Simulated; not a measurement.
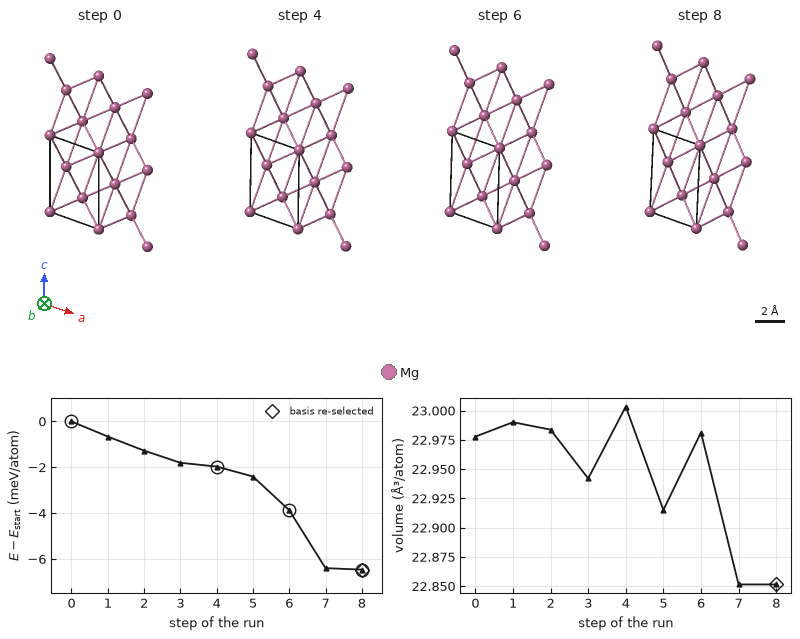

Frames of a relaxation of crystalline Mg (set up in I4/mmm), marked on the history of the run. The picture is a ball-and-stick view of the cell of the calculation, repeated 2 × 1 × 2 with one cell outlined, seen along the b axis.

Case: 0 of 3 Mg sites taken by Ba, cell and atoms relaxed.

Method: DFT PBE, scalar-relativistic, plane waves, PAW.

The input:
```yaml
crystal:
  lattice:
    - [3.6711586697, 0.0, 0.0]
    - [0.0, 3.6711586697, 0.0]
    - [-1.8355793348, -1.8355793348, 5.1147428386]
  atoms:
    - { symbol: Mg, position: [0.0, 0.0, 0.0] }
    - { symbol: Mg, position: [0.3333333333, 0.3333333333, 0.6666666667] }
    - { symbol: Mg, position: [0.6666666667, 0.6666666667, 0.3333333333] }
basis:
  ecutwfc: 420
kpoints:
  mp_grid: { grid: [10, 10, 10] }
hamiltonian:
  xc: pbe
scf:
  occupations: { method: gaussian, width: 0.1 }
output:
  forces: true
  stress: true
  eigenvalues: true
relax:
  adjacent_minimum: "off"
  f_tol: 0.015
  max_steps: 60
  cell: { stress_tol: 0.15 }
```

Run as
```bash
dft run input.yaml --threads 1 --pin off --max-ram 2560MiB --backend cpu --events-out ev --progress --plain --runs-dir out
```

**What happens along the run?**

After 7 accepted moves (8 points after the start) the energy has fallen by 6.5 meV per atom. All forces vanish by symmetry, so only the cell relaxes. The pressure goes from 0.03 to 0.09 GPa. At 1 point the geometry stayed and the basis and grid were re-selected for the new cell (energy shift of 0.1 meV per atom at most each time). No atom moves by more than 0.005 Å relative to the cell. The volume changes by −0.5 %, with a = b 3.671 → 3.491 Å (−4.9 %), c 5.736 → 6.144 Å (+7.1 %), α 108.7° → 106.5°, β 108.7° → 106.5°. Some distances before and after: Mg1–Mg2 3.410 → 3.751 Å, Mg1–Mg2 (another image) 3.106 → 3.100 Å. The space group stays I4/mmm (No. 139). The run took 37 s on 1 thread of Arm Neoverse V2 (shared host), peak memory 0.38 GiB. Energy changes below include the shifts from bases selected anew. From step 0 to 4: volume +0.1 %, energy −2.0 meV per atom. From step 4 to 6: energy −1.9 meV per atom. From step 6 to 8: volume −0.6 %, energy −2.6 meV per atom.

| step | E − E(0), meV/atom | pressure, GPa | volume, Å³/atom | note |
| --- | --- | --- | --- | --- |
| 0 | 0.00 | 0.03 | 22.978 |  |
| 1 | -0.66 | -0.01 | 22.990 |  |
| 2 | -1.27 | -0.01 | 22.984 |  |
| 3 | -1.80 | 0.04 | 22.942 |  |
| 4 | -1.97 | -0.07 | 23.003 |  |
| 5 | -2.40 | 0.04 | 22.915 |  |
| 6 | -3.87 | -0.11 | 22.981 |  |
| 7 | -6.39 | 0.08 | 22.852 |  |
| 8 | -6.46 | 0.09 | 22.852 | same geometry, new basis |
